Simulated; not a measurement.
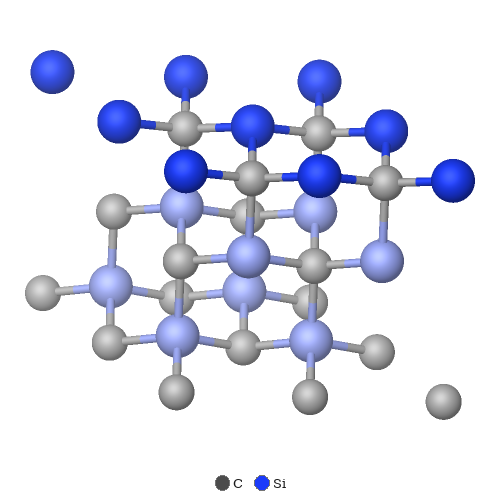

The system is Cl on a SiC(111) slab cut from the F-43m phase, its upper half relaxed before the scan (24 atoms of substrate and one adsorbate in a 2 × 2 cell); the picture shows it without the atoms that are moved over the map. 
- Cl is moved over the surface cell; relaxed at each place: the height of the adsorbate's atoms; substrate rigid; the origin of the map has the adsorbate above Si21.
- Places are given modulo a cell vector. The map is drawn in real space over the plane of the surface.
- Grid: 6 × 6 points; 10 points were computed and 26 follow by symmetry.
- Places are given in fractions of the 1 × 1 surface cell.
- Energies are in eV, from the lowest grid point.
- Energies and slopes of some neighbouring points disagree (a jump in structure or state, or too coarse a mesh). The magnetic moment jumps between some neighbouring points.
- Method: DFT PBE, scalar-relativistic, plane waves, PAW. Settings: cutoff 420 eV, k-mesh 6×6×1, gaussian smearing 0.05 eV, spin-polarised.

Range: position of Cl25 along the first surface vector from 0.000 to 0.833; position of Cl25 along the second surface vector from 0.000 to 0.833.

> What will the energy surface look like?

The lowest grid point is at the top site over a surface Si atom, (0/6, 0/6) of the cell vectors. The highest grid point, a threefold hollow over a second-layer C atom, (4/6, 2/6) of the cell vectors, lies 1.92 eV above the lowest. At the lowest point the adsorbate has 1 Si at 2.10 Å as nearest neighbours, at the highest 1 C at 2.83 Å. Its relaxed height above the top atom is 2.10 Å at the lowest and 2.31 Å at the highest point.

| second ↓, first → | 0/6 | 1/6 | 2/6 | 3/6 | 4/6 | 5/6 |
| --- | --- | --- | --- | --- | --- | --- |
| 5/6 | 0.21 | 0.53 | 1.10 | 1.10 | 0.53 | 0.21 |
| 4/6 | 0.82 | 1.10 | 1.29 | 1.10 | 0.82 | 0.72 |
| 3/6 | 1.34 | 1.10 | 1.10 | 1.34 | 1.49 | 1.49 |
| 2/6 | 0.82 | 0.53 | 0.82 | 1.49 | 1.92 | 1.49 |
| 1/6 | 0.21 | 0.21 | 0.72 | 1.49 | 1.49 | 0.72 |
| 0/6 | 0.00 | 0.21 | 0.82 | 1.34 | 0.82 | 0.21 |

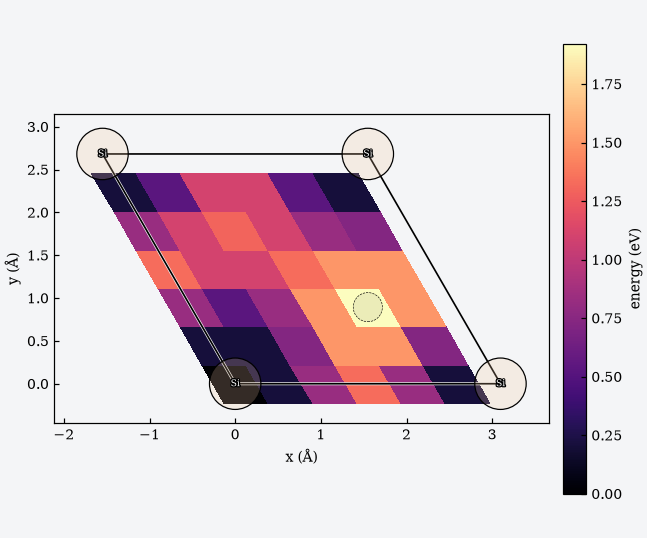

The picture shows one coloured cell a grid point, labelled circles for the atoms of the top layer and small ones for the second layer, the outline of one cell of the plane.

Each point was launched as `dft run input.yaml --threads 4 --pin off --max-ram 12288MiB --backend cpu --events-out ev --progress --plain --runs-dir out`. The whole map (10 points run) took 11 min on 4 threads of AMD EPYC 9R45 96-Core Processor (Zen 5) (shared host).

PAW datasets: the set soft_1.
